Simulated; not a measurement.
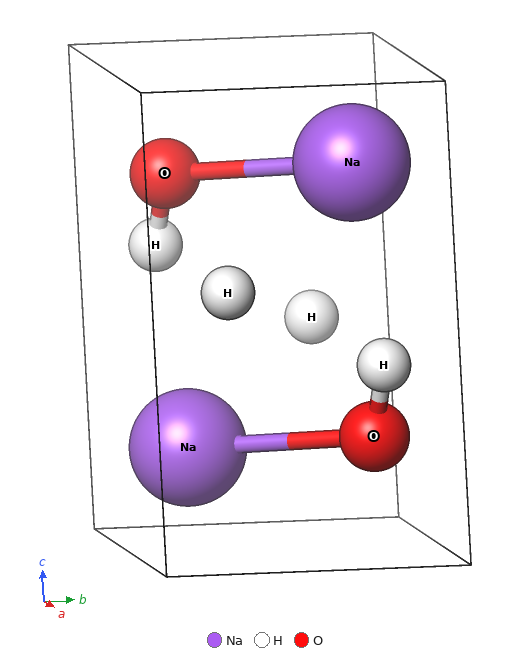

Figure: ball-and-stick view slightly off an axis. The conventional unit cell is outlined; an atom on or near a face, edge or corner is repeated at each equivalent position.

Cell: a = 3.37 Å, b = 3.44 Å, c = 5.33 Å, α = 90.00°, β = 103.02°, γ = 90.00°.

**What is the chemical formula?**

NaHO. The cell holds 2 Na, 2 H, 2 O, counting shared atoms by their share.

**Name the space group.**

P2_1/m (No. 11), with Na on 2e, H on 2e and O on 2e.

**What are the neighbours of H?**

One O at about 1.0 Å.

Origin of the cell: a structure as deposited in the Crystallography Open Database. A relaxation with the program, DFT, PBE-D3(BJ), plane waves, PAW gave the geometry drawn.

Run time: the PBE-D3(BJ) relaxation behind this (6 atoms in its input) took 54 s on 2 threads of AMD EPYC 7R13 (Zen 3), with a peak memory of 0.52 GiB. The host was shared, and the program was a development build.
